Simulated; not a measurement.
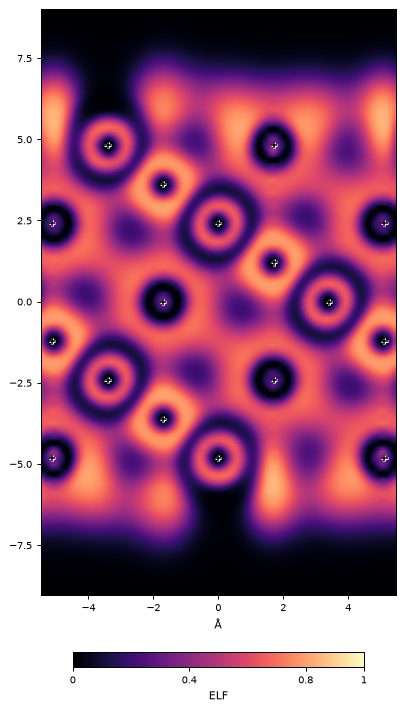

The electron localisation function on a plane through atoms (crosses mark nuclei in the plane).

Theory: DFT PBE, scalar-relativistic, plane waves, PAW.

Candidates:
A. Ti15Al5C4 (slab), a = 5.91 Å, b = 5.91 Å, c = 24.65 Å, α = 90.00°, β = 90.00°, γ = 120.00°. Not relaxed (largest force 0.5 eV/Å); computed without spin polarisation.
B. W3O, a = 4.88 Å, b = 4.88 Å, c = 4.88 Å, α = 90.00°, β = 90.00°, γ = 90.00°. Space group Pm-3n; a cell that goes back to a database of computed crystals (as listed there, or changed since), not necessarily the ambient phase.
C. Hf3N4, a = 6.73 Å, b = 6.73 Å, c = 6.73 Å, α = 90.00°, β = 90.00°, γ = 90.00°. Space group I-43d.

Which candidate gave the map?

Candidate A: Ti15Al5C4 on the (110) plane of the calculation cell, a cut from vacuum to vacuum, which holds Ti, Al and C. Ti–C (2.09 Å): the ELF peaks at about 0.75 in the valence shell of C, 0.7 Å from its nucleus, and is about 0.20 at the midpoint. Ti–Al (2.95 Å): the ELF is about 0.40 at the midpoint.

Time and hardware: 3 timed runs behind this (inputs of 8 to 24 atoms) needed 31 s to 2.3 min of wall time each, on 2 to 4 threads of AMD EPYC 7R43 (Zen 3) or Intel Xeon at 2.5 GHz (Skylake/Cascade Lake). The hosts were shared with other jobs. The program was a development build.
